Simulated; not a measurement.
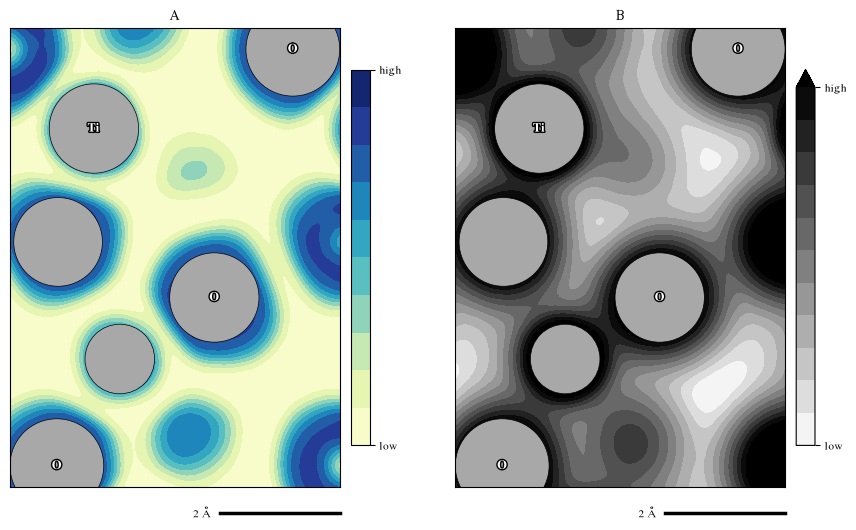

TiO2: 2 fields on the (011̄) plane of the conventional cell, with unlabelled colour scales. Grey discs cover the atomic cores.

Space group P2₁/c; a cell that goes back to a database of computed crystals (as listed there, or changed since), not necessarily the ambient phase; started from the database structure prototype, which need not be the ambient phase; computed pressure about −3 GPa in this cell; computed without spin polarisation.

All numbers below come from an electronic-structure code, DFT, PBE0, plane waves, PAW.

```
Ti O
1.0
     4.80353    0.00000   -0.00134
     0.00000    4.86654    0.00000
    -0.86260    0.00000    4.96601
Ti O
4 8
Cartesian
  0.7143 2.1679 3.5480
  2.7954 4.6012 3.8997
  3.2267 2.6986 1.4167
  1.1456 0.2653 1.0650
  1.3128 3.6110 4.7838
  2.1969 1.1777 2.6639
  2.6282 1.2556 0.1809
  1.7441 3.6888 2.3008
  0.0017 1.5692 1.7486
  4.3706 4.0025 0.7330
  3.9393 3.2973 3.2160
  -0.4296 0.8641 4.2316
```

The panels show electron localisation function and valence pseudo-density in some order. Assign them.

Panel A: electron localisation function. Panel B: valence pseudo-density.

Run time: the PBE0 single point behind this (12 atoms in its input) took 65 s (wall time) on one NVIDIA H100 GPU, with 2 threads of AMD EPYC 7R13 (Zen 3). The host was shared, and the program was a development build.
